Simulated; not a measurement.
## MgO: a failed or faulty run and its cure

System: MgO (Cm, 8 atoms in the cell).
Method of run 1: DFT, PBEsol, plane waves, PAW, PAW set soft_1, Ueff = 30 eV on O f.

The structure derives from a Materials Project entry. Text and figures count atoms from 1; the logs count them from 0 in places.

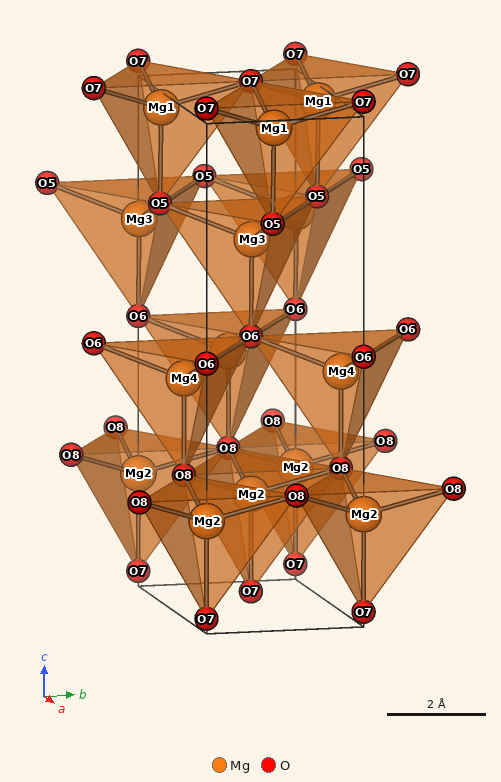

The input geometry (polyhedral view of the cell 2 times as large as that of the calculation, set on its symmetry axes, seen slightly off an axis; polyhedra are completed across the faces of the cell; atoms are numbered from 1 in the order of the input). An atom can appear more than once, as a periodic image.

The input, run 1:
```yaml
crystal:
  lattice:
    - [3.3367885332, 0.0, 0.0]
    - [-1.6683942666, 2.8897436368, 0.0]
    - [0.0, 0.0, 10.6764307036]
  atoms:
    - { symbol: Mg, position: [0.3354272306, 0.6708544613, 0.9695925587] }
    - { symbol: Mg, position: [3.90134e-05, 7.80268e-05, 0.2209429155] }
    - { symbol: Mg, position: [0.0111723997, 0.0223447995, 0.7209429155] }
    - { symbol: Mg, position: [0.6668966301, 0.3337932601, 0.4695925587] }
    - { symbol: O, position: [0.3161302502, 0.6322605004, 0.7799203897] }
    - { symbol: O, position: [-0.0008015854, -0.0016031707, 0.5295423161] }
    - { symbol: O, position: [-0.0026285782, -0.0052571565, 0.0295423161] }
    - { symbol: O, position: [0.6667377013, 0.3334754027, 0.2799203897] }
basis:
  ecutwfc: 520.0
kpoints:
  mp_grid: { grid: [9, 9, 4] }
hamiltonian:
  xc: pbesol
  pseudopotentials: { kind: paw, paw: { folder: soft_1 } }
  hubbard: { sites: [{ species: O, l: f, u_eff: 30.0 }] }
scf:
  occupations: { method: gaussian, width: 0.05 }
  max_iter: 60
output:
  forces: true
  eigenvalues: true
  stress: true
```

Launched with:
```bash
dft run input.yaml --threads 2 --pin off --max-ram 4096MiB --backend cpu --events-out ev --progress --plain --runs-dir out
```

Hardware: 2 threads of Arm Neoverse N1, 98 GiB of memory available, shared host.

Output (run 1):
```
Error: inconsistent input (hamiltonian.hubbard.sites[].l, hamiltonian.hubbard.sites[].shell): the file of O doesn't list 4f, and it can't be added: PBE doesn't bind the shell 4f of the free atom, whose level lies at +1.15 eV. Type an atom or ion with it (hamiltonian.pseudopotentials.projection_atoms), take another file or name another shell
```

**Diagnose this run and give a change of the input that cures it.**

A setting was made wrong on purpose: a U on a shell that isn't there (`hamiltonian.hubbard`). The program refused the input: “inconsistent input (hamiltonian.hubbard.sites[].l, hamiltonian.hubbard.sites[].shell): the file of O doesn't list 4f, and it can't be added: PBE doesn't bind the shell 4f of the free atom, whose level lies at +1.15 eV …”

A run of the same system that converges differs from this input as follows (lines with − go, lines with + come):
```diff
-  hubbard: { sites: [{ species: O, l: f, u_eff: 30.0 }] }
-  max_iter: 60
```

Output, shortened to warnings, some set-up lines, iterations and results (run 2):
```
Warning: [file] the record states the generating functional pbe (its physics header spells it `PBE`), which answers neither for hamiltonian.xc's functional nor for the pbesol family's — results may be inconsistent (PPs are generated against a specific XC)
Warning: [file] the record states the generating functional pbe (its physics header spells it `PBE`), which answers neither for hamiltonian.xc's functional nor for the pbesol family's — results may be inconsistent (PPs are generated against a specific XC)
Basis set: ecut = 520 eV, 2799 PW (Γ), exchange–correlation on 50×50×160 points (8 copies of the dense FFT grid, shifted against one another)
Symmetry: 2 space group operations
k-points: 95 of 324 (time reversal used)
Initial density: superposition of atomic densities (chi_scale 0.1, normalization cell, long waves kept (reshape's long-wave potential 0.00 eV rms))
[...]
SCF iter   1: F=—  HF=-9902.729192 eV  |F-HF|=—  |Δ(HF+E_count)|=         —  Δρ=6.56e-2  dr2=3.23e0  ethr=3.10e-3  ⟨swp⟩=6.3  Hψ=16994  notcnv=0  defer=3
SCF iter   2: F=—  HF=-9902.196009 eV  |F-HF|=—  |Δ(HF+E_count)|=   5.33e-1  Δρ=3.39e-2  dr2=1.13e0  ethr=3.10e-3  ⟨swp⟩=2.5  Hψ=7167  notcnv=0  defer=359
SCF iter   3: F=—  HF=-9902.106519 eV  |F-HF|=—  |Δ(HF+E_count)|=   8.95e-2  Δρ=5.84e-3  dr2=4.47e-2  ethr=1.76e-3  ⟨swp⟩=3.0  Hψ=6502  notcnv=0  defer=359
SCF iter   4: F=—  HF=-9902.110708 eV  |F-HF|=—  |Δ(HF+E_count)|=   4.19e-3  Δρ=1.36e-3  dr2=1.75e-3  ethr=6.98e-5  ⟨swp⟩=3.0  Hψ=6485  notcnv=0  defer=359
SCF iter   5: F=—  HF=-9902.112499 eV  |F-HF|=—  |Δ(HF+E_count)|=   1.79e-3  Δρ=3.67e-4  dr2=9.52e-5  ethr=2.73e-6  ⟨swp⟩=2.0  Hψ=4581  notcnv=0  defer=169
SCF iter   6: F=—  HF=-9902.112714 eV  |F-HF|=—  |Δ(HF+E_count)|=   2.15e-4  Δρ=6.91e-5  dr2=3.34e-6  ethr=1.49e-7  ⟨swp⟩=2.2  Hψ=5096  notcnv=0  defer=169
SCF iter   7: F=—  HF=-9902.112721 eV  |F-HF|=—  |Δ(HF+E_count)|=   6.67e-6  Δρ=1.26e-5  dr2=1.58e-7  ethr=5.22e-9  ⟨swp⟩=2.0  Hψ=4872  notcnv=0  defer=169
SCF iter   8: F=-9902.112721 eV  HF=-9902.112721 eV  |F-HF|=7.16e-9  |Δ(HF+E_count)|=   9.98e-8  Δρ=5.43e-6  dr2=2.28e-8  ethr=1.56e-10  ⟨swp⟩=9.7  Hψ=15150  notcnv=0
SCF 1 converged in 8 iterations: F = -9902.112721 eV  dr2 = 2.28e-8
SCF converged after 8 iterations
Free energy (F): -9902.112721 eV
Harris-Foulkes:  -9902.112721 eV  (|F-HF|=7.16e-9)
Internal energy: -9902.112721 eV  (E = F + TS)
E sigma→0 (E₀):  -9902.112721 eV
Fermi energy:    5.424381 eV
--- Per-component energies (eV) ---
  E_band       = -1396.364219
  E_kinetic    = 956.907273
  E_local      = -8012.373979  (includes V_loc(G=0)·N_el)
  E_nonlocal   = 991.474865
  E_hartree    = 2754.796345
  E_xc         = -391.448653
  E_vxc        = -503.829365  (∫ρ·V_xc dr)
  E_paw        = -1784.929962  (= ΣΔE_a)
  E_vpaw       = -338.138345  (= ΣTr[D̂ρ^β])
  E_aug_tail   = 0.000807  (compensation charges beyond the density's cutoff)
  E_ewald      = -4416.916017
  E_core_change = 0.376601  (= ΣΔE_core)
  E_smearing   = -0.000000  (= −TS)
  E_closure    = 0.000000  (closes the sum)
  Σ components = -9902.112721   (vs F -9902.112721, Δ=0.00e0)
--- Forces (eV/Å), atoms counted from 1 ---
  atom   1  Mg     0.00000000    -0.22484743    -0.04895531
  atom   2  Mg     0.00000000    -0.00739238    -0.00824415
  atom   3  Mg     0.00000000    -1.54195912    -0.24577209
  atom   4  Mg     0.00000000    -0.02146246    -0.02848367
  atom   5  O      0.00000000     1.57379735     0.27896625
  atom   6  O      0.00000000     0.06619846     0.00967444
  atom   7  O      0.00000000     0.16132128     0.01205712
  atom   8  O      0.00000000    -0.00568627     0.03083058
  max |Σ_I F_I| component: 7.32e-5 eV/Å
--- Stress (GPa, compression-positive) ---
       -8.455629       0.000000       0.000000
        0.000000      -5.581211       1.204809
        0.000000       1.204808      -7.211093
  P = ⅓ Tr σ = -7.0826 GPa (-70.826 kbar)
```

The two runs side by side:

| quantity | run 1 | run 2 |
| --- | --- | --- |
| outcome | refused | converged |
| free energy per atom (eV) | – | −1237.7641 |
| gap on the mesh (eV) | – | 3.06 |
| pressure (GPa) | – | −7.08 |
| volume per atom (Å³) | – | 12.87 |
| largest force (eV/Å) | – | 1.598 |
| SCF iterations | – | 8 |
| irreducible k-points | – | 95 |
| plane waves at Γ | – | 2799 |

Notes on run 2: Warnings of the run: the PAW datasets were made with another functional. The cell is under a tension of 7.1 GPa at this level, so it is not at its equilibrium volume.
